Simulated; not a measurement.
Consider VIr$_{3}$.

Space group Pm-3m; the calculation finds a residual pressure of about 6 GPa at this fixed cell; spin-polarised.

Input

```
crystal:
  lattice:
    - [3.812, 0.0, 0.0]
    - [0.0, 3.812, 0.0]
    - [0.0, 0.0, 3.812]
  atoms:
    - { symbol: V, position: [0.0, 0.0, 0.0], spin: 2.0 }
    - { symbol: Ir, position: [0.0, 0.5, 0.5] }
    - { symbol: Ir, position: [0.5, 0.0, 0.5] }
    - { symbol: Ir, position: [0.5, 0.5, 0.0] }
magnetization:
  spin_polarized: true
basis:
  ecutwfc: 420
  fft_grid_basis: typed
kpoints:
  mp_grid: { grid: [10, 10, 10] }
hamiltonian:
  xc: pbe
scf:
  occupations: { method: gaussian, width: 0.05 }
output:
  forces: true
  stress: true
  eigenvalues: true
  bader: true
  write_density: true
  volumetric_format: npy
  populations: true
  elf: true
```

Launched as:

```sh
dft run input.yaml --threads 2 --pin off --max-ram 4096MiB --backend cpu --events-out ev --progress --plain --runs-dir out
```

The picture shows the conventional cell (a = 3.81 Å, b = 3.81 Å, c = 3.81 Å, α = 90.00°, β = 90.00°, γ = 90.00°).

Theory: DFT PBE, scalar-relativistic, plane waves, PAW.

Question: How does the converged density differ from a superposition of free atoms?

Answer: Ir–Ir (2.70 Å): Δρ is +0.04 e/Å³ at the midpoint.
- Ir–V (2.70 Å): Δρ is +0.04 e/Å³ at the midpoint.
- Over the whole cell, outside the masked cores, the largest gain, 0.04 e/Å³, lies 1.2 Å from an iridium nucleus and 1.5 Å from a vanadium one, and the largest loss lies at the edge of the masked core of Ir.
- In all about 0.21 e an atom is rearranged against the free atoms.
- Bader charges: V +1.32 and Ir −0.44 e. Among metals such charges hang on how the charge between the atoms is shared out.

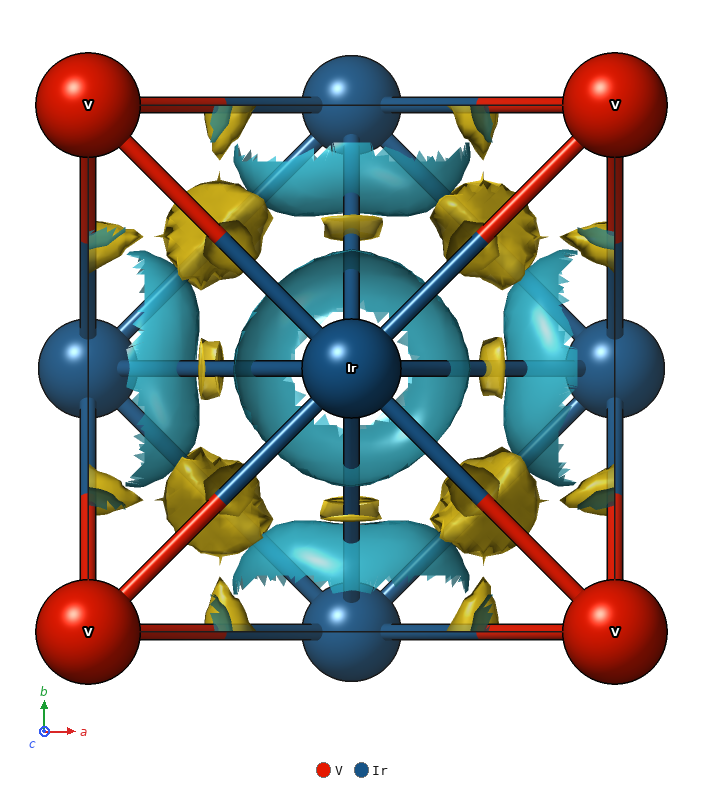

Computed deformation density: yellow surfaces at +0.04 and cyan ones at −0.04 e/Å³, in the conventional cell seen along the c axis (the regions close to the nuclei are left out).

Cores are masked to 0.9 Å (V) and 0.9 Å (Ir).

Core electrons are frozen (PAW), so the fields are smoothed inside the atomic spheres.

A run of the calculation behind this (4 atoms in its input) took 23 s on 2 threads of Arm Neoverse V1, with a peak memory of 0.5 GiB. The host was shared, and the program was a development build.
